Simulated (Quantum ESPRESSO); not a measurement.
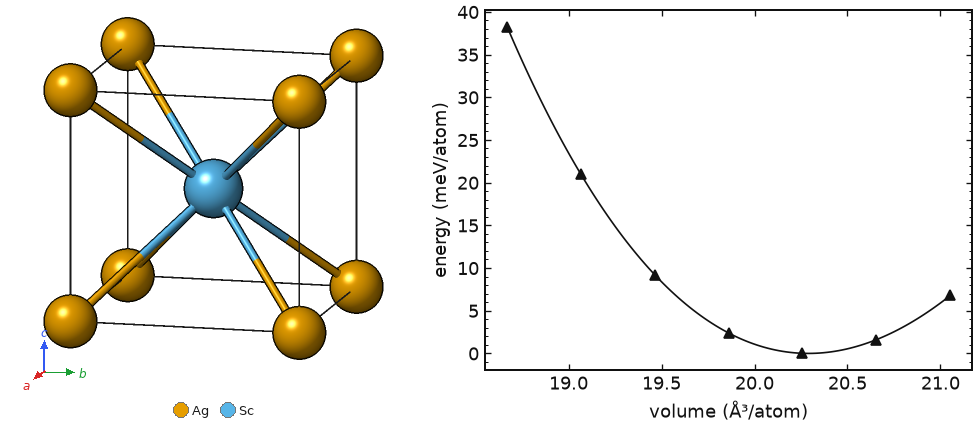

The plot gives the computed energy against volume for ScAg, space group Pm-3m (No. 221). The conventional cell is drawn beside the plot.

Structure:
```yaml
crystal:
  lattice:
    - [3.41200, 0.00000, 0.00000]
    - [0.00000, 3.41200, 0.00000]
    - [0.00000, 0.00000, 3.41200]
  atoms:
    - { symbol: Ag, position: [0.00000, 0.00000, 0.00000] }
    - { symbol: Sc, position: [0.50000, 0.50000, 0.50000] }
```

Calculation (Quantum ESPRESSO 7.5): plane-wave DFT, no spin polarisation; energies at scaled volumes of the given cell, shape and fractions fixed, counted from the fit's minimum, third-order Birch-Murnaghan fit. Level: PBE.

- k mesh: 8×8×8
- occupations: Fermi–Dirac
- smearing width: 0.05 eV
- potentials: SSSP 1.3 efficiency PBE
- wave cutoff: 816.3 eV
- density cutoff: 3265 eV

From this curve and the settings, what does the calculation give for the pressure at the same points?

The pressure falls from 8.16 GPa at volume 18.67 Å³/atom to −2.76 GPa at 21.05 Å³/atom, and changes sign near 20.29 Å³/atom.

| volume (Å³/atom) | pressure (GPa) |
| --- | --- |
| 18.67 | 8.16 |
| 19.07 | 5.81 |
| 19.46 | 3.71 |
| 19.86 | 1.82 |
| 20.26 | 0.12 |
| 20.66 | −1.40 |
| 21.05 | −2.76 |

Cost: the PBE equation of state behind this (2 atoms in its input) took 2.2 min (wall time) on one thread of Arm Neoverse V1. The command was `OMP_NUM_THREADS=1 pw.x -in pw.in > pw.out`. The host was shared with other jobs, which can slow a run.
